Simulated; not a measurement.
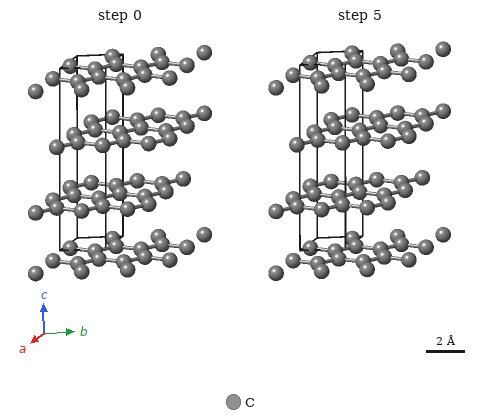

The structure of a crystal of C (set up in C2/m) before (left) and after (right) a relaxation, at one scale.

Style: ball-and-stick. Shown: the conventional cell (3 times the calculation's cell), repeated 3 × 3 × 1 with one cell outlined, from a free direction. Lengths and directions refer to the drawn axes.

Case: volume × 1.03, shape and atoms relaxed.

These are results of DFT PBE+D3(BJ), scalar-relativistic, plane waves, PAW, not measurements. Set-up: plane-wave cutoff 420 eV; k-point mesh 14 × 14 × 8; occupations gaussian; smearing width 0.02 eV; no spin polarisation; cell relaxed at fixed volume; force threshold 0.01 eV/Å; at most 30 steps.

Summarise the run.

Answer. The atoms keep their places relative to the cell (all moves are under 0.005 Å). The drawn cell changes at constant volume: a = b 2.489 → 2.467 Å (−0.9 %), c 10.222 → 10.411 Å (+1.9 %). Among the contacts that change: C–C 1.437 → 1.424 Å. The space group, which depends on the tolerance, stays R-3m (No. 166). Over 3 accepted moves (5 points after the start) the energy falls by 12.5 meV per cell of the calculation. Largest force component: 0.00035 eV/Å at the start, under 0.0001 eV/Å at the end. Pressure: −8.16 GPa at the start and −0.78 GPa at the end. At 2 points the geometry stayed and the basis and grid were re-selected for the new cell (energy shift of 0.4 meV per cell of the calculation at most each time).

Time and hardware: the PBE+D3(BJ) fixed-volume relaxation behind this (2 atoms in its input) took 21 s on one thread of Arm Neoverse V2. Launch command: `dft run input.yaml --threads 1 --pin off --max-ram 2560MiB --backend cpu --events-out ev --progress --plain --runs-dir out`. The host was shared, so the time is rough. The program was a development build.
